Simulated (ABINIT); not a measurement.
Single-point calculation of TaN

The run: single-point calculation of TaN (2 atoms in the cell). Method and program: Kohn-Sham DFT of a periodic cell, PBEsol, PseudoDojo NC SR PBEsol v0.4 stringent, no spin polarisation (ABINIT 10.8.3).

The structure derives from an entry of the Crystallography Open Database.

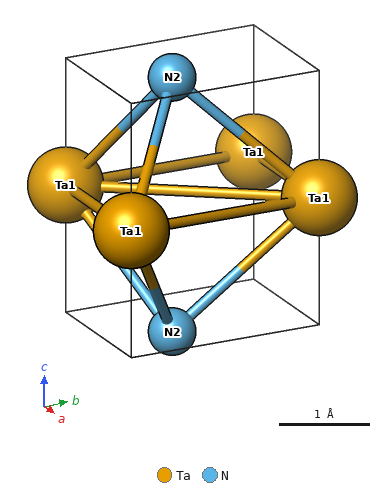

*The structure (ball-and-stick view of the cell of the calculation, seen slightly off an axis; atoms are numbered from 1 in the order of the input). An atom can appear more than once, as a periodic image.*

Near neighbours in the periodic cell (some may lie outside the picture): Ta has 6 N at 2.23 Å and 8 Ta at 2.88 to 2.94 Å; N has 6 Ta at 2.23 Å.

The input:
```
# Pseudopotentials
pp_dirpath "./"
pseudos "Ta.upf, N.upf"

# Structure
acell 3*1.0
rprim
     5.5520153542     0.0000000000     0.0000000000
    -2.7760076771     4.8081863389     0.0000000000
     0.0000000000     0.0000000000     5.4480804173
ntypat 2
znucl 73 7
natom 2
typat 1 2
xred
     0.0000000000     0.0000000000     0.5000000000
     0.6666666667     0.3333333333     0.0000000000

# Plane-wave basis
ecut 66.0

# k points
kptopt 1
ngkpt 8 8 8
nshiftk 1
shiftk 0.0 0.0 0.0

# Exchange and correlation
ixc -116133

# Bands and occupations
nband 30
occopt 3
tsmear 0.00183747

# SCF cycle
nstep 100
tolvrs 1.0e-10

# Output
iomode 3
prtwf 0
prtden 0
prteig 0
prtebands 0
enunit 1
```

Command:
```bash
abinit run.abi > log 2>&1
```

What the program printed:
```
.Version 10.8.3 of ABINIT
 Symmetries : space group P-6 m 2 (#187); Bravais hP (primitive hexag.)
================================================================================
 Values of the parameters that define the memory need of the present run
     intxc =       0    ionmov =       0      iscf =       7    lmnmax =       8
     lnmax =       8     mgfft =      45  mpssoang =       4    mqgrid =    3001
     natom =       2  nloc_mem =       1    nspden =       1   nspinor =       1
    nsppol =       1      nsym =      12    n1xccc =    2501    ntypat =       2
    occopt =       3   xclevel =       2
       mpw =        3752          nfft =       81000          nkpt =          50
================================================================================
================================================================================

--------------------------------------------------------------------------------
------------- Echo of variables that govern the present computation ------------
--------------------------------------------------------------------------------
 -outvars: echo values of preprocessed input variables --------
            acell      1.0000000000E+00  1.0000000000E+00  1.0000000000E+00 Bohr
              amu      1.80947900E+02  1.40067400E+01
             ecut      6.60000000E+01 Hartree
           enunit           1
              ixc     -116133
         kptrlatt        8    0    0      0    8    0      0    0    8
          kptrlen      4.35846433E+01
            natom           2
            nband          30
            ngfft          45      45      40
             nkpt          50
            nstep         100
             nsym          12
           ntypat           2
           occopt           3
           prtden           0
        prtebands           0
           prteig           0
            prtwf           0
            rprim      5.5520153542E+00  0.0000000000E+00  0.0000000000E+00
                      -2.7760076771E+00  4.8081863389E+00  0.0000000000E+00
                       0.0000000000E+00  0.0000000000E+00  5.4480804173E+00
          spgroup         187
           tolvrs      1.00000000E-10
           tsmear      1.83747000E-03 Hartree
            typat      1  2
           xangst      0.0000000000E+00  0.0000000000E+00  1.4414999990E+00
                       1.4689999990E+00  8.4812754486E-01  0.0000000000E+00
            xcart      0.0000000000E+00  0.0000000000E+00  2.7240402086E+00
                       2.7760076771E+00  1.6027287796E+00  0.0000000000E+00
             xred      0.0000000000E+00  0.0000000000E+00  5.0000000000E-01
                       6.6666666667E-01  3.3333333333E-01  0.0000000000E+00
            znucl       73.00000    7.00000

================================================================================

 chkinp: Checking input parameters for consistency.

================================================================================
== DATASET  1 ==================================================================

--- !DatasetInfo
iteration_state: {dtset: 1, }
dimensions: {natom: 2, nkpt: 50, mband: 30, nsppol: 1, nspinor: 1, nspden: 1, mpw: 3752, }
cutoff_energies: {ecut:  66.0, pawecutdg:  -1.0, }
electrons: {nelect:   3.20000000E+01, charge:   0.00000000E+00, occopt:   3.00000000E+00, tsmear:   1.83747000E-03, }
meta: {optdriver: 0, ionmov: 0, optcell: 0, iscf: 7, paral_kgb: 0, }
...

 Real(R)+Recip(G) space primitive vectors, cartesian coordinates (Bohr,Bohr^-1):
 R(1)=  5.5520154  0.0000000  0.0000000  G(1)=  0.1801148  0.1039893  0.0000000
 R(2)= -2.7760077  4.8081863  0.0000000  G(2)=  0.0000000  0.2079786  0.0000000
 R(3)=  0.0000000  0.0000000  5.4480804  G(3)=  0.0000000  0.0000000  0.1835509
 Unit cell volume ucvol=  1.4543718E+02 bohr^3
 Angles (23,13,12)=  9.00000000E+01  9.00000000E+01  1.20000000E+02 degrees

 getcut: wavevector=  0.0000  0.0000  0.0000  ngfft=  45  45  40
         ecut(hartree)=     66.000   => boxcut(ratio)=   2.00761

--- Pseudopotential description ------------------------------------------------
- pspini: atom type   1  psp file is ./Ta.upf
12 -116133 3 -1 1432                          pspcod,pspxc,lmax,lloc,mmax
     nproj     2     2     2     2

- pspini: atom type   2  psp file is ./N.upf
12 -116133 1 -1 1058                          pspcod,pspxc,lmax,lloc,mmax
     nproj     2     2     0     0

   1.67104119E+03                                ecore*ucvol(ha*bohr**3)
--------------------------------------------------------------------------------

================================================================================

--- !BeginCycle
iteration_state: {dtset: 1, }
solver: {iscf: 7, nstep: 100, nline: 4, wfoptalg: 0, }
tolerances: {tolvrs: 1.00E-10, }
...

     iter   Etot(hartree)      deltaE(h)  residm     vres2
 ETOT  1  -332.61475232031    -3.326E+02 1.547E+00 2.259E+03
 ETOT  2  -333.90592705299    -1.291E+00 7.571E-02 6.619E+03
 ETOT  3  -334.56649282122    -6.606E-01 9.498E-02 3.820E+01
 ETOT  4  -334.56904747544    -2.555E-03 2.081E-02 1.931E+01
 ETOT  5  -334.57051314074    -1.466E-03 4.072E-03 1.795E+00
 ETOT  6  -334.57067022119    -1.571E-04 4.066E-03 9.093E-02
 ETOT  7  -334.57067712744    -6.906E-06 6.405E-04 1.147E-02
 ETOT  8  -334.57067822299    -1.096E-06 4.381E-04 4.214E-05
 ETOT  9  -334.57067822802    -5.035E-09 2.424E-04 6.672E-06
 ETOT 10  -334.57067822863    -6.010E-10 1.810E-04 4.736E-09
 ETOT 11  -334.57067822862     8.242E-12 1.062E-04 1.310E-10
 ETOT 12  -334.57067822862    -5.969E-12 8.014E-05 1.610E-13

 At SCF step   12       vres2   =  1.61E-13 < tolvrs=  1.00E-10 =>converged.

 Cartesian components of stress tensor (hartree/bohr^3)
  sigma(1 1)=  1.80661186E-04  sigma(3 2)=  0.00000000E+00
  sigma(2 2)=  1.80661188E-04  sigma(3 1)=  0.00000000E+00
  sigma(3 3)=  1.87793624E-04  sigma(2 1)=  0.00000000E+00

--- !ResultsGS
iteration_state: {dtset: 1, }
comment   : Summary of ground state results
lattice_vectors:
- [  5.5520154,   0.0000000,   0.0000000, ]
- [ -2.7760077,   4.8081863,   0.0000000, ]
- [  0.0000000,   0.0000000,   5.4480804, ]
lattice_lengths: [   5.55202,    5.55202,    5.44808, ]
lattice_angles: [ 90.000,  90.000, 120.000, ] # degrees, (23, 13, 12)
lattice_volume:   1.4543718E+02
convergence: {deltae: -5.969E-12, res2:  1.610E-13, residm:  8.014E-05, diffor: null, }
etotal    :  -3.34570678E+02
entropy   :   0.00000000E+00
fermie    :   5.28123138E-01
cartesian_stress_tensor: # hartree/bohr^3
- [  1.80661186E-04,   0.00000000E+00,   0.00000000E+00, ]
- [  0.00000000E+00,   1.80661188E-04,   0.00000000E+00, ]
- [  0.00000000E+00,   0.00000000E+00,   1.87793624E-04, ]
pressure_GPa:  -5.3852E+00
xred      :
- [  0.0000E+00,   0.0000E+00,   5.0000E-01, Ta]
- [  6.6667E-01,   3.3333E-01,   0.0000E+00,  N]
cartesian_forces: # hartree/bohr
- [  1.93994076E-28,   1.12002532E-28,  -0.00000000E+00, ]
- [ -1.93994076E-28,  -1.12002532E-28,  -0.00000000E+00, ]
force_length_stats: {min:   2.24005064E-28, max:   2.24005064E-28, mean:   2.24005064E-28, }
...

 Integrated electronic density in atomic spheres:
 ------------------------------------------------
 Atom  Sphere_radius  Integrated_density
    1        2.00000         23.20126599
    2        2.00000          5.25578740
================================================================================

 ----iterations are completed or convergence reached----

 Mean square residual over all n,k,spin=   15.551E-08; max=  80.139E-06
 reduced coordinates (array xred) for    2 atoms
       0.000000000000      0.000000000000      0.500000000000
       0.666666666667      0.333333333333      0.000000000000
 rms dE/dt=  8.7941E-28; max dE/dt=  2.1541E-27; dE/dt below (all hartree)
    1       0.000000000000      0.000000000000      0.000000000000
    2       0.000000000000      0.000000000000      0.000000000000

 cartesian coordinates (angstrom) at end:
    1      0.00000000000000     0.00000000000000     1.44149999902310
    2      1.46899999901651     0.84812754486496     0.00000000000000

 cartesian forces (hartree/bohr) at end:
    1      0.00000000000000     0.00000000000000    -0.00000000000000
    2     -0.00000000000000    -0.00000000000000    -0.00000000000000
 frms,max,avg= 1.2932938E-28 1.9399408E-28   0.000E+00  0.000E+00  0.000E+00 h/b

 cartesian forces (eV/Angstrom) at end:
    1      0.00000000000000     0.00000000000000    -0.00000000000000
    2     -0.00000000000000    -0.00000000000000    -0.00000000000000
 frms,max,avg= 6.6503843E-27 9.9755765E-27   0.000E+00  0.000E+00  0.000E+00 e/A
 length scales=  1.000000000000  1.000000000000  1.000000000000 bohr
              =  0.529177210544  0.529177210544  0.529177210544 angstroms
 Fermi (or HOMO) energy (eV) =  14.37096   Average Vxc (eV)= -14.49640
 Eigenvalues (   eV  ) for nkpt=  50  k points:
 kpt#   1, nband= 30, wtk=  0.00195, kpt=  0.0000  0.0000  0.0000 (reduced coord)
 -54.13776  -20.43223  -20.17847  -20.17847   -5.72063   -5.72063   -5.71210   -5.70952
  -5.70952   -5.69052   -5.60147   -3.32324    9.78937    9.78937   10.14971   11.43450
  16.55695   17.93632   17.93632   18.34833   18.34833   27.23730   30.50803   30.50803
  32.75016   37.08712   37.08712   39.31710   44.06442   48.65612
 prteigrs : prtvol=0 or 1, do not print more k-points.

--- !EnergyTerms
iteration_state     : {dtset: 1, }
comment             : Components of total free energy in Hartree
kinetic             :  2.14336530304630E+02
hartree             :  9.85074189163007E+01
xc                  : -5.52304520433437E+01
Ewald energy        : -2.23162727127946E+02
psp_core            :  1.14897795518813E+01
local_psp           : -2.62986628425562E+02
non_local_psp       : -1.17524576535176E+02
internal            : -3.34570655359215E+02
'-kT*entropy'       : -2.28694081823620E-05
total_energy        : -3.34570678228623E+02
total_energy_eV     : -9.10413195185890E+03
band_energy         : -8.73203489223614E+00
...

 Cartesian components of stress tensor (hartree/bohr^3)
  sigma(1 1)=  1.80661186E-04  sigma(3 2)=  0.00000000E+00
  sigma(2 2)=  1.80661188E-04  sigma(3 1)=  0.00000000E+00
  sigma(3 3)=  1.87793624E-04  sigma(2 1)=  0.00000000E+00

-Cartesian components of stress tensor (GPa)         [Pressure= -5.3852E+00 GPa]
- sigma(1 1)=  5.31523561E+00  sigma(3 2)=  0.00000000E+00
- sigma(2 2)=  5.31523565E+00  sigma(3 1)=  0.00000000E+00
- sigma(3 3)=  5.52507917E+00  sigma(2 1)=  0.00000000E+00

== END DATASET(S) ==============================================================
================================================================================

 -outvars: echo values of variables after computation  --------
            acell      1.0000000000E+00  1.0000000000E+00  1.0000000000E+00 Bohr
           etotal     -3.3457067823E+02
            fcart      1.9399407612E-28  1.1200253207E-28 -0.0000000000E+00
                      -1.9399407612E-28 -1.1200253207E-28 -0.0000000000E+00
            rprim      5.5520153542E+00  0.0000000000E+00  0.0000000000E+00
                      -2.7760076771E+00  4.8081863389E+00  0.0000000000E+00
                       0.0000000000E+00  0.0000000000E+00  5.4480804173E+00
           strten      1.8066118648E-04  1.8066118775E-04  1.8779362413E-04
                       0.0000000000E+00  0.0000000000E+00  0.0000000000E+00
           xangst      0.0000000000E+00  0.0000000000E+00  1.4414999990E+00
                       1.4689999990E+00  8.4812754486E-01  0.0000000000E+00
             xred      0.0000000000E+00  0.0000000000E+00  5.0000000000E-01
                       6.6666666667E-01  3.3333333333E-01  0.0000000000E+00
 Calculation completed.
```

Summary:

| quantity | value |
| --- | --- |
| outcome | converged |
| space group (tolerance 0.01 Å) | P-6m2 (187) |
| electrons treated | 32 |
| free energy | −9104.1320 eV |
| Fermi energy | 14.371 eV |
| gap on the k-point mesh | none (metallic) |
| pressure | −5.39 GPa |
| largest force (length of the vector) | under 0.001 eV/Å |
| hardware | 1 thread of Arm Neoverse V1, 24 GiB of memory available, shared host |
| wall time | 3.8 min |
| peak memory | 0.16 GiB |

Remarks:

Spin–orbit coupling is left out, which matters for Ta. The cell is under a tension of 5.4 GPa at this level, so it is not at its volume of zero pressure.
